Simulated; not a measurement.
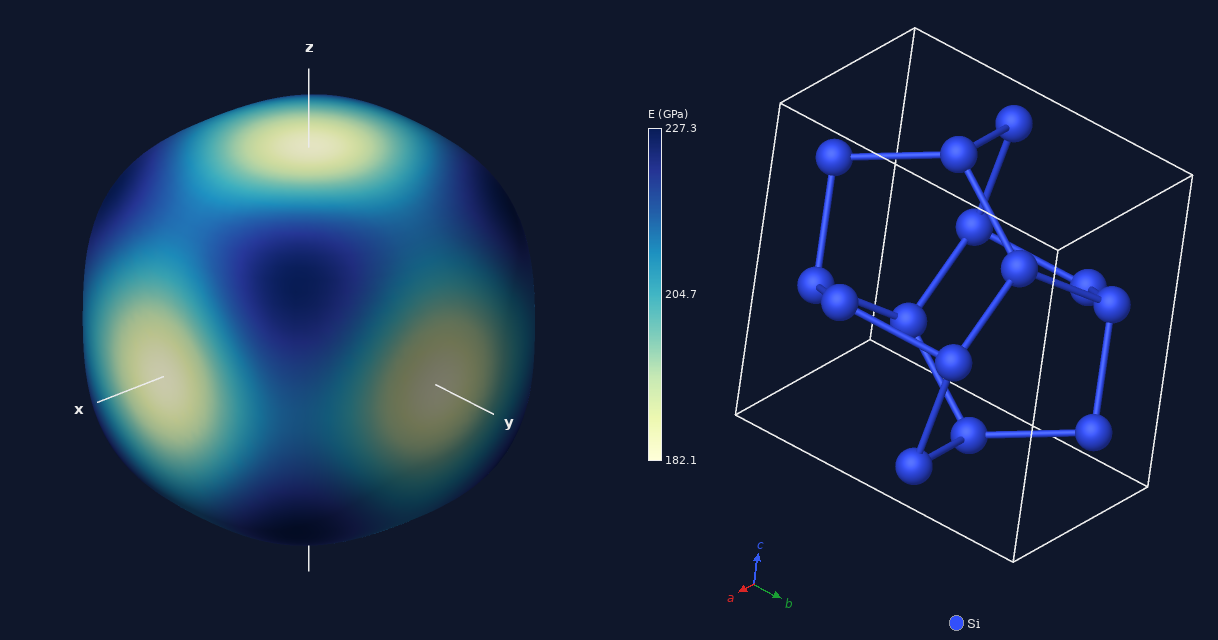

**Figure.** Young's modulus as a surface whose radius and colour give its value in each direction for Si, space group Ia-3 (No. 206). The cell is drawn beside the plot.

Over all directions E runs from 182 to 227 GPa, a ratio of 1.25. E is 182 GPa along x, y and z alike, and 227 GPa along the body diagonal x + y + z. The Hill averages are K = 105 GPa and G = 89 GPa with the ions clamped, Poisson's ratio 0.17; K/G = 1.18, below Pugh's empirical 1.75, a sign of brittle behaviour.

How it was computed, with an electronic-structure code: elastic stress-strain coefficients at zero temperature from small strains of the given cell, Voigt order xx yy zz yz xz xy, Cartesian axes of the cell vectors; plane waves with PAW datasets, Γ-centred k mesh. Level: LDA, no spin polarisation.

- wave cutoff: 420 eV
- k mesh: 8×8×8
- occupations: Fermi–Dirac
- smearing width: 0.15 eV
- ions: clamped
- strain amplitude: 0.005

Starting cell:
```yaml
crystal:
  lattice:
    - [-3.28245, 3.28245, 3.28245]
    - [3.28245, -3.28245, 3.28245]
    - [3.28245, 3.28245, -3.28245]
  atoms:
    - { symbol: Si, position: [0.20494, 0.20494, 0.20494] }
    - { symbol: Si, position: [0.50000, 0.00000, 0.29506] }
    - { symbol: Si, position: [0.29506, 0.50000, 0.00000] }
    - { symbol: Si, position: [0.00000, 0.29506, 0.50000] }
    - { symbol: Si, position: [0.79506, 0.79506, 0.79506] }
    - { symbol: Si, position: [0.50000, 0.00000, 0.70494] }
    - { symbol: Si, position: [0.70494, 0.50000, 0.00000] }
    - { symbol: Si, position: [0.00000, 0.70494, 0.50000] }
```

Caveats: metal sensitive to the k mesh.

Input file:
```
crystal:
  lattice:
    - [-3.2824525811, 3.2824525811, 3.2824525811]
    - [3.2824525811, -3.2824525811, 3.2824525811]
    - [3.2824525811, 3.2824525811, -3.2824525811]
  atoms:
    - { symbol: Si, position: [0.2049358533, 0.2049358533, 0.2049358533] }
    - { symbol: Si, position: [0.5, 0.0, 0.2950641467] }
    - { symbol: Si, position: [0.2950641467, 0.5, 0.0] }
    - { symbol: Si, position: [0.0, 0.2950641467, 0.5] }
    - { symbol: Si, position: [0.7950641467, 0.7950641467, 0.7950641467] }
    - { symbol: Si, position: [0.5, 0.0, 0.7049358533] }
    - { symbol: Si, position: [0.7049358533, 0.5, 0.0] }
    - { symbol: Si, position: [0.0, 0.7049358533, 0.5] }
basis:
  ecutwfc: 420
kpoints:
  mp_grid: { grid: [8, 8, 8] }
hamiltonian:
  xc: lda
scf:
  occupations: { method: fermi_dirac, width: 0.15 }
output:
  forces: true
  stress: true
  eigenvalues: true
elastic:
  mode: clamped_ion
  amplitude: 0.005
  stencil: two_point
```

Command:
```bash
dft run input.yaml --threads 4 --pin off --max-ram 12288MiB --backend cpu --events-out ev --progress --plain --runs-dir out
```

Time and hardware: the LDA elastic-constant run behind this (8 atoms in its input) took 14 s on 4 threads of Intel Xeon 6975P-C (Granite Rapids), with a peak memory of 0.77 GiB. The host was shared, and the program was a development build.
